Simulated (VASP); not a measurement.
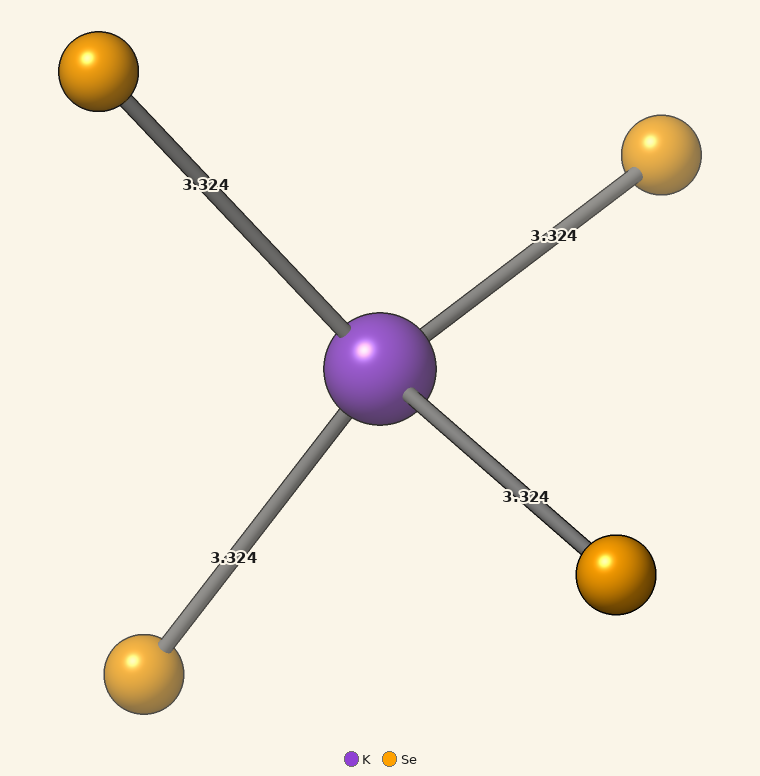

The surroundings of site K1 (at 0.250, 0.250, 0.750) in K2Se in space group Fm-3m, with bond lengths in Å.

Origin of the cell: an entry of the Crystallography Open Database, as set up for an electronic-structure calculation.

```
CELL_PARAMETERS angstrom
7.67600 0.00000 0.00000
0.00000 7.67600 0.00000
0.00000 0.00000 7.67600
ATOMIC_POSITIONS crystal
Se 0.00000 0.00000 0.00000
K 0.25000 0.25000 0.75000
K 0.25000 0.75000 0.75000
Se 0.00000 0.50000 0.50000
K 0.25000 0.75000 0.25000
K 0.25000 0.25000 0.25000
Se 0.50000 0.00000 0.50000
K 0.75000 0.25000 0.25000
K 0.75000 0.75000 0.25000
Se 0.50000 0.50000 0.00000
K 0.75000 0.75000 0.75000
K 0.75000 0.25000 0.75000
```

Bond valence s = exp((R0 − d)/b), R0 fitted to published crystal structures with b = 0.37 Å; R0 in Å: K+–Se 2.719.

### Calculate the bond-valence sum of K1 from the bonds drawn.

4 × 0.195 = 0.78 v.u., against a formal valence of 1: underbonded (bonds long for this ion) by 0.22.

### And over the whole structure?

```csv
site,"x, y, z",formal valence,bond-valence sum,difference
Se1,"0.000, 0.000, 0.000",−2,1.56,-0.44
K1,"0.250, 0.250, 0.750",+1,0.78,-0.22
```

These sums include all anions within 5 Å. The global instability index (root mean square of the differences over all atoms) is 0.31 v.u.: above 0.2, which by the usual rule of thumb marks a strained structure, or a parameter that doesn't suit the bond. The cell was not relaxed for this table, and a volume that is off by a few per cent shifts all sums together.

Timing: the PBE single point behind this (3 atoms in its input) took 83 s (wall time) on one MPI rank of AMD EPYC 7R43 (Zen 3). Command: `mpirun -np 1 vasp_std > vasp.out`. The host was shared with other jobs.
